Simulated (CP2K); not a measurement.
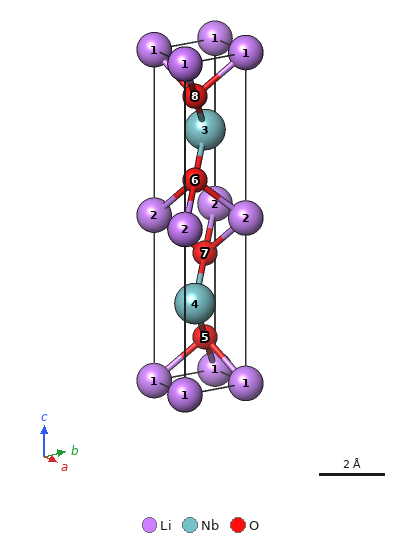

The structure as given in the input (ball-and-stick view of the cell of the calculation, seen slightly off an axis; atoms are numbered from 1 in the order of the input).

Single-point calculation of LiNbO2

System: LiNbO2 (P6₃/mmc, 8 atoms in the cell).
Method: DFT, PBE, Gaussian and plane waves, basis DZVP-MOLOPT-SR-GTH, GTH potentials (CP2K 2026.2).

The structure derives from an entry of the Crystallography Open Database. The run did not end well. The geometry comes from this level: r2SCAN.

## Input
```
&GLOBAL
 PROJECT run
 RUN_TYPE ENERGY_FORCE
 PRINT_LEVEL LOW
&END GLOBAL
&FORCE_EVAL
 METHOD QS
 STRESS_TENSOR ANALYTICAL
 &DFT
  BASIS_SET_FILE_NAME BASIS_MOLOPT
  POTENTIAL_FILE_NAME GTH_POTENTIALS
  &QS
   EXTRAPOLATION USE_GUESS
  &END QS
  &MGRID
   CUTOFF 400
   REL_CUTOFF 50
  &END MGRID
  &XC
   &XC_FUNCTIONAL PBE
   &END XC_FUNCTIONAL
  &END XC
  &KPOINTS
   SCHEME MONKHORST-PACK 9 9 3
   SYMMETRY F
   FULL_GRID F
  &END KPOINTS
  &SCF
   ADDED_MOS 14
   EPS_SCF 1e-6
   MAX_SCF 80
   &DIAGONALIZATION
   &END DIAGONALIZATION
   &MIXING
    METHOD BROYDEN_MIXING
    ALPHA 0.3
   &END MIXING
   &SMEAR
    METHOD FERMI_DIRAC
    ELECTRONIC_TEMPERATURE [K] 232
   &END SMEAR
   &PRINT
    &ITERATION_INFO
    &END ITERATION_INFO
   &END PRINT
  &END SCF
  &PRINT
   &BAND_STRUCTURE
    FILE_NAME bands.bs
    ADDED_MOS 6
    &KPOINT_SET
     UNITS B_VECTOR
     SPECIAL_POINT 0.00000000 0.00000000 0.00000000
     NPOINTS 0
    &END KPOINT_SET
    &KPOINT_SET
     UNITS B_VECTOR
     SPECIAL_POINT 0.50000000 0.00000000 0.00000000
     NPOINTS 0
    &END KPOINT_SET
    &KPOINT_SET
     UNITS B_VECTOR
     SPECIAL_POINT 0.33333333 0.33333333 0.00000000
     NPOINTS 0
    &END KPOINT_SET
    &KPOINT_SET
     UNITS B_VECTOR
     SPECIAL_POINT 0.00000000 0.00000000 0.50000000
     NPOINTS 0
    &END KPOINT_SET
    &KPOINT_SET
     UNITS B_VECTOR
     SPECIAL_POINT 0.50000000 0.00000000 0.50000000
     NPOINTS 0
    &END KPOINT_SET
    &KPOINT_SET
     UNITS B_VECTOR
     SPECIAL_POINT 0.33333333 0.33333333 0.50000000
     NPOINTS 0
    &END KPOINT_SET
    &KPOINT_SET
     UNITS B_VECTOR
     SPECIAL_POINT 0.25000000 0.00000000 0.00000000
     NPOINTS 0
    &END KPOINT_SET
    &KPOINT_SET
     UNITS B_VECTOR
     SPECIAL_POINT 0.00000000 0.25000000 0.00000000
     NPOINTS 0
    &END KPOINT_SET
    &KPOINT_SET
     UNITS B_VECTOR
     SPECIAL_POINT 0.00000000 0.00000000 0.25000000
     NPOINTS 0
    &END KPOINT_SET
    &KPOINT_SET
     UNITS B_VECTOR
     SPECIAL_POINT 0.25000000 0.25000000 0.00000000
     NPOINTS 0
    &END KPOINT_SET
    &KPOINT_SET
     UNITS B_VECTOR
     SPECIAL_POINT 0.25000000 0.00000000 0.25000000
     NPOINTS 0
    &END KPOINT_SET
    &KPOINT_SET
     UNITS B_VECTOR
     SPECIAL_POINT 0.00000000 0.25000000 0.25000000
     NPOINTS 0
    &END KPOINT_SET
    &KPOINT_SET
     UNITS B_VECTOR
     SPECIAL_POINT 0.25000000 0.25000000 0.25000000
     NPOINTS 0
    &END KPOINT_SET
   &END BAND_STRUCTURE
  &END PRINT
 &END DFT
 &SUBSYS
  &CELL
   A 2.90323506 0.00000000 0.00000000
   B -1.45161753 2.51427531 0.00000000
   C -0.00000000 0.00000000 10.43524715
  &END CELL
  &COORD
   SCALED
   Li 0.00000000 0.00000000 -0.00000000
   Li 0.00000000 0.00000000 0.50000000
   Nb 0.33333333 0.66666667 0.75000000
   Nb 0.66666667 0.33333333 0.25000000
   O 0.33333333 0.66666667 0.12317974
   O 0.66666667 0.33333333 0.62317974
   O 0.33333333 0.66666667 0.37682026
   O 0.66666667 0.33333333 0.87682026
  &END COORD
  &KIND Li
   BASIS_SET DZVP-MOLOPT-SR-GTH
   POTENTIAL GTH-PBE
  &END KIND
  &KIND Nb
   BASIS_SET DZVP-MOLOPT-SR-GTH
   POTENTIAL GTH-PBE
  &END KIND
  &KIND O
   BASIS_SET DZVP-MOLOPT-SR-GTH
   POTENTIAL GTH-PBE
  &END KIND
 &END SUBSYS
 &PRINT
  &STRESS_TENSOR
  &END STRESS_TENSOR
  &FORCES
  &END FORCES
 &END PRINT
&END FORCE_EVAL
```

Launch command:
```bash
cp2k.psmp -i run.inp
```

## Output
```
CP2K| version string:                                       CP2K version 2026.2
 CP2K|            td4 dftd4_v4_2 s_dftd3 mctc-lib tblite sirius libvori libbqb l
 CP2K|            libvdwxc hdf5 trexio greenx
 CP2K| Input file name                                                   run.inp

 GLOBAL| Force Environment number                                              1
 GLOBAL| Cholesky decomposition library                                ScaLAPACK
 GLOBAL| Direct generalized diagonalization requested                          F
 GLOBAL| Matrix multiplication library                                 ScaLAPACK

 GENERATE|  Preliminary Number of Bonds generated:                             0
 GENERATE|  Achieved consistency in connectivity generation.

 *******************************************************************************
 *******************************************************************************
 **                                                                           **
 **     #####                         ##              ##                      **
 **    ##   ##            ##          ##              ##                      **
 **   ##     ##                       ##            ######                    **
 **   ##     ##  ##   ##  ##   #####  ##  ##   ####   ##    #####    #####    **
 **   ##     ##  ##   ##  ##  ##      ## ##   ##      ##   ##   ##  ##   ##   **
 **   ##  ## ##  ##   ##  ##  ##      ####     ###    ##   ######   ######    **
 **    ##  ###   ##   ##  ##  ##      ## ##      ##   ##   ##       ##        **
 **     #######   #####   ##   #####  ##  ##  ####    ##    #####   ##        **
 **           ##                                                    ##        **
 **                                                                           **
 **                                                ... make the atoms dance   **
 **                                                                           **
 **                      J. Chem. Phys. 152, 194103 (2020)                    **
 **                                                                           **
 *******************************************************************************

 TOTAL NUMBERS AND MAXIMUM NUMBERS

  Total number of            - Atomic kinds:                                   3
                             - Atoms:                                          8
                             - Shell sets:                                     8
                             - Shells:                                        44
                             - Primitive Cartesian functions:                 44
                             - Cartesian basis functions:                    130
                             - Spherical basis functions:                    116

  Maximum angular momentum of- Orbital basis functions:                        3
                             - Local part of the GTH pseudopotential:          6
                             - Non-local part of the GTH pseudopotential:      4

 SCF PARAMETERS         Density guess:                                    ATOMIC
                        --------------------------------------------------------
                        max_scf:                                              80
                        max_scf_history:                                       0
                        max_diis:                                              4
                        --------------------------------------------------------
                        eps_scf:                                        1.00E-06
                        eps_scf_history:                                0.00E+00
                        eps_diis:                                       1.00E-01
                        eps_eigval:                                     1.00E-05
                        --------------------------------------------------------
                        level_shift [a.u.]:                             0.000000
                        added MOs                                        14    0
                        --------------------------------------------------------
                        Mixing method:                            BROYDEN_MIXING
                                                charge density mixing in g-space
                        --------------------------------------------------------
                        Smear method:                                FERMI_DIRAC
                        Electronic temperature [K]:                        232.0
                        Electronic temperature [a.u.]:                  7.35E-04
                        Accuracy threshold:                             1.00E-10
                        --------------------------------------------------------
                        No outer SCF

 Extrapolation method: initial_guess

 Number of electrons:                                                         56
 Number of occupied orbitals:                                                 28
 Number of molecular orbitals:                                                42

 Number of orbital functions:                                                116
 Number of independent orbital functions:                                    116

 SCF WAVEFUNCTION OPTIMIZATION

  ------------------------------------------------------------------------------
     1 NoMix/Diag. 0.30E+00   24.1     0.88097362      -194.5978451121 -1.95E+02
     2 Broy./Diag. 0.30E+00   28.0     0.32179792      -190.4004018391  4.20E+00
     3 Broy./Diag. 0.30E+00   35.9     0.04886915      -194.4811593270 -4.08E+00
     4 Broy./Diag. 0.30E+00   34.0     0.03264627      -194.0455513981  4.36E-01
     5 Broy./Diag. 0.30E+00   30.4     0.02095270      -193.4221768092  6.23E-01
     6 Broy./Diag. 0.30E+00   27.7     0.00869042      -193.6907395057 -2.69E-01
     7 Broy./Diag. 0.30E+00   29.3     0.00084849      -193.7081864486 -1.74E-02
     8 Broy./Diag. 0.30E+00   31.4     0.00039129      -193.7166260965 -8.44E-03
     9 Broy./Diag. 0.30E+00   36.8     0.00007529      -193.7157368844  8.89E-04
    10 Broy./Diag. 0.30E+00   37.9     0.00004554      -193.7154428765  2.94E-04
    11 Broy./Diag. 0.30E+00   34.7     0.00000572      -193.7157346787 -2.92E-04
```

## Outcome

```json
{"quantity": "outcome", "value": "stopped at the time limit"}
{"quantity": "space group (tolerance 0.01 Å)", "value": "P6₃/mmc (194)"}
{"quantity": "hardware", "value": "2 threads of Intel Xeon @ 2.50GHz (Skylake/Cascade Lake), 189 GiB of memory available, shared host"}
{"quantity": "wall time", "value": "6.7 min (CPU time 8.2 min)"}
{"quantity": "peak memory", "value": "0.7 GiB"}
```

## What went wrong

The run was cut off by its time limit, so the output is incomplete.
